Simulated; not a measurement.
```xyz
25
Lattice="0.0000 -5.5118 -5.5118 -5.5118 -5.5118 0.0000 -5.5118 0.0000 -5.5118" Properties=species:S:1:pos:R:3 pbc="T T T"
Ca   -5.5187   -2.7975   -2.7266
Ca   -8.2511   -5.5128   -2.7770
Ca   -8.3011   -2.7979   -5.5105
Ca   -5.4974   -5.5056   -0.0185
Ca   -5.4808   -5.4884   -5.5480
Ca   -8.2512   -8.2586   -5.5235
Ca   -8.3010   -5.5264   -8.2391
Ca   -5.5045   -8.2591   -2.7773
F    -1.3794   -1.3869   -1.3128
F    -4.1315   -4.1411   -1.3833
F    -4.2040   -1.3871   -4.1381
F    -6.8085   -4.2484   -4.2189
F    -1.3782   -4.2121   -4.1370
F    -4.2415   -6.8161   -4.2204
F    -4.1135   -4.1221   -6.9144
F    -6.8093   -6.8157   -6.7880
F    -4.0917   -4.1002   -4.1281
F    -6.9576   -6.9649   -4.0718
F    -6.8995   -4.0996   -6.9357
F    -9.6911   -6.8502   -6.8497
F    -4.0929   -6.9085   -6.9363
F    -6.8402   -9.6995   -6.8480
F    -6.9223   -6.9316   -9.6171
F    -9.6904   -9.6999   -9.6984
F    -8.1314   -8.1393   -8.4087
```

The SCF solution may not be the lowest one; spin-polarised.

Theory: DFT PBE, scalar-relativistic, plane waves, PAW.

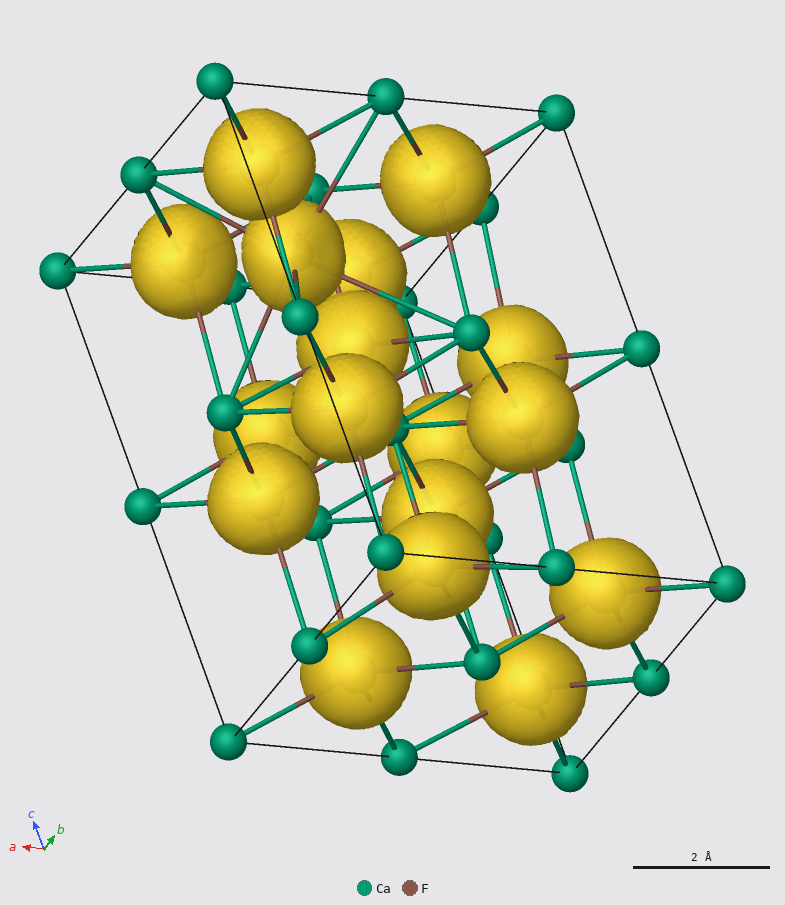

Ca$_{8}$F$_{17}$ (cell with a defect). Isosurface of the electron localisation function at 0.7 (yellow), seen at an oblique angle. Only the valence region is drawn (cores and ρ < 0.01 e/Å³ removed). Sticks mark near contacts.

In a PAW calculation such maps are meaningful between the atoms, not at the nuclei.

### Identify the bonds, lone pairs and shells in this picture.

The ELF exceeds this value in 17 regions wrapped around F (the valence shell of each), counted in one cell of 25 atoms. Any copies at cell faces, edges or corners count once.

Values along some short contacts:
Ca–F (2.25 Å): the ELF peaks at about 0.80 in the valence shell of F, 0.6 Å from its nucleus, and drops to about 0.05 between the two atoms (a largely ionic contact). Ca–F (2.30 Å): the ELF peaks at about 0.80 in the valence shell of F, 0.6 Å from its nucleus, and drops to about 0.05 between the two atoms (an ionic contact with no shared pair).

### How are the moments arranged in this solution?

With much of the spin spread outside that site; site moments F: +0.5 μB in one cell of 25 atoms, with smaller moments on other sites: F (up to +0.27 μB).

The PBE relaxation behind this (25 atoms in its input) took 14 min of wall time on 4 threads of Intel Xeon at 2.5 GHz (Skylake/Cascade Lake), with a peak memory of 2.3 GiB. The command was `dft run input.yaml --threads 4 --pin off --max-ram 10240MiB --backend cpu --events-out ev --progress --plain --runs-dir out`. The host was shared, so the time is rough. The program was a development build.
